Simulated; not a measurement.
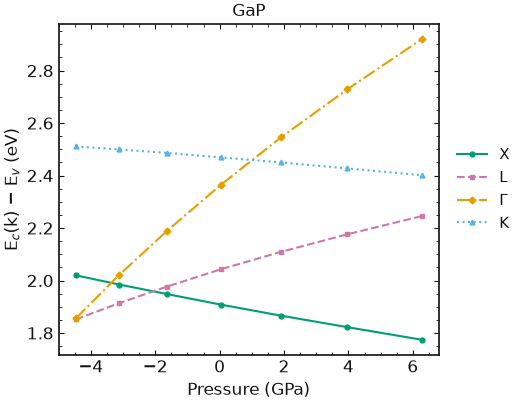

Lowest conduction level at each named k point, counted from the valence-band top at Γ.

System: zincblende GaP, space group F-43m, 2 atoms in the primitive cell. The cell is scaled uniformly. r2SCAN, built-in PAW, no spin polarisation, no spin-orbit coupling, 8×8×8 k mesh, 500 eV cutoff, Fermi-Dirac smearing of 0.05 eV.

Q: How does each level move from −4.5 GPa to 6.3 GPa?

A: X falls by 0.25 eV, L rises by 0.40 eV, Γ rises by 1.06 eV and K falls by 0.11 eV.

Q: Does the lowest of these conduction levels change place?

A: Going by straight lines between the points, the lowest is the one at L up to about −2.1 GPa and the one at X beyond.

Q: What are the pressure coefficients?

A: Straight lines through the points have slopes of −23 at X, +37 at L, +99 at Γ and −10 at K (meV per GPa). The points bend away from straight lines by up to 0.04 eV, so these are means over the range.

The values:
| pressure | X (eV) | L (eV) | Γ (eV) | K (eV) | volume (Å³/atom) |
| --- | --- | --- | --- | --- | --- |
| −4.5 GPa | 2.02 | 1.85 | 1.86 | 2.51 | 21.45 |
| −3.1 GPa | 1.98 | 1.91 | 2.02 | 2.50 | 21.05 |
| −1.6 GPa | 1.95 | 1.98 | 2.19 | 2.49 | 20.65 |
| 0.0 GPa | 1.91 | 2.04 | 2.37 | 2.47 | 20.24 |
| 1.9 GPa | 1.87 | 2.11 | 2.55 | 2.45 | 19.84 |
| 4.0 GPa | 1.82 | 2.18 | 2.73 | 2.43 | 19.43 |
| 6.3 GPa | 1.77 | 2.25 | 2.92 | 2.40 | 19.03 |

The PAW data sets were made with another functional. Measured GaP has its conduction bottom near X; the order of its valleys hangs on the functional and the volume. LDA, GGA and most meta-GGA functionals understate gaps. A mesh with an odd division misses points of the zone boundary, where a smaller gap can lie.

Wall-clock times with 2 atoms in the input: r2SCAN single point (6 runs), 3.3 to 4.6 s each on one thread of Intel Xeon at 2.3 GHz; r2SCAN band structure, 15 s on 2 threads of Intel Xeon at 2.5 GHz (Skylake/Cascade Lake). Launch command of the longest: `dft run input.yaml --threads 2 --pin off --max-ram 5632MiB --backend cpu --events-out ev --progress --plain --runs-dir out`. The times give a sense of scale, and aren't a controlled comparison. The hosts were shared, and the program was a development build.
